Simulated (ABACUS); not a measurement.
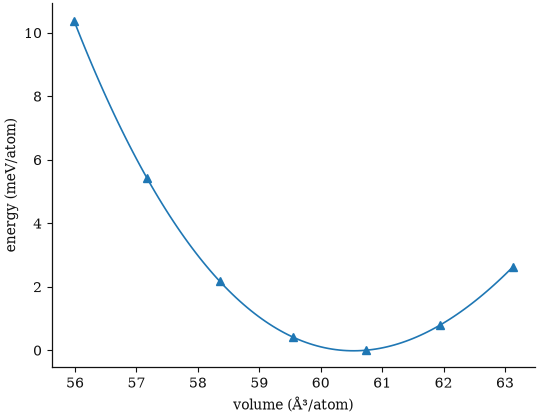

The picture above shows the energy against volume for CsI, space group Fm-3m (No. 225).

The given structure:
```yaml
crystal:
  lattice:
    - [0.00000, 3.90508, 3.90508]
    - [3.90508, 0.00000, 3.90508]
    - [3.90508, 3.90508, 0.00000]
  atoms:
    - { symbol: Cs, position: [0.00000, 0.00000, 0.00000] }
    - { symbol: I, position: [0.50000, 0.50000, 0.50000] }
```

How it was computed, with ABACUS 3.10.1: DFT in plane waves or numerical atomic orbitals with pseudopotentials, no spin polarisation; energies at scaled volumes of the given cell, shape and fractions fixed, counted from the fit's minimum, third-order Birch-Murnaghan fit. Level: PBE.

k mesh 6×6×6; occupations Fermi–Dirac; smearing width 0.05 eV; potentials PseudoDojo NC SR 0.4.1 PBE standard; wave cutoff 966 eV; density cutoff 3864 eV; program settings basis pw.

This calculation gives: equilibrium volume 60.53 Å³/atom and bulk modulus 8.3 GPa.

Now Cs is replaced by K on all its sites, which gives KI in the same structure. The second calculation uses wave cutoff 1006.821 eV and k mesh 7×7×7. What happens?

The equilibrium volume falls from 60.53 to 46.30 Å³/atom (−24 %) and the bulk modulus rises from 8.3 to 10.6 GPa (+28 %).

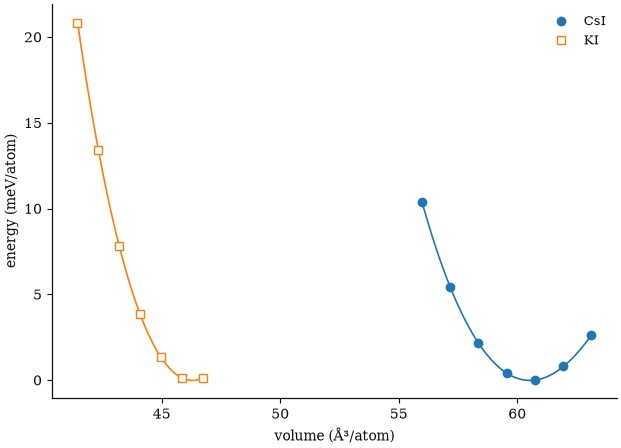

The two results together.

V0 and the bulk modulus come from third-order Birch–Murnaghan fits.

Cost: 16 timed runs behind this (PBE equation of state; inputs of 2 atoms) needed 10 s to 1.9 min of wall time each (median 15 s), on 4 MPI ranks of Intel Xeon Platinum 8488C (Sapphire Rapids). Launch command: `OMP_NUM_THREADS=1 mpirun -np 4 abacus > log`. The hosts were shared with other jobs.
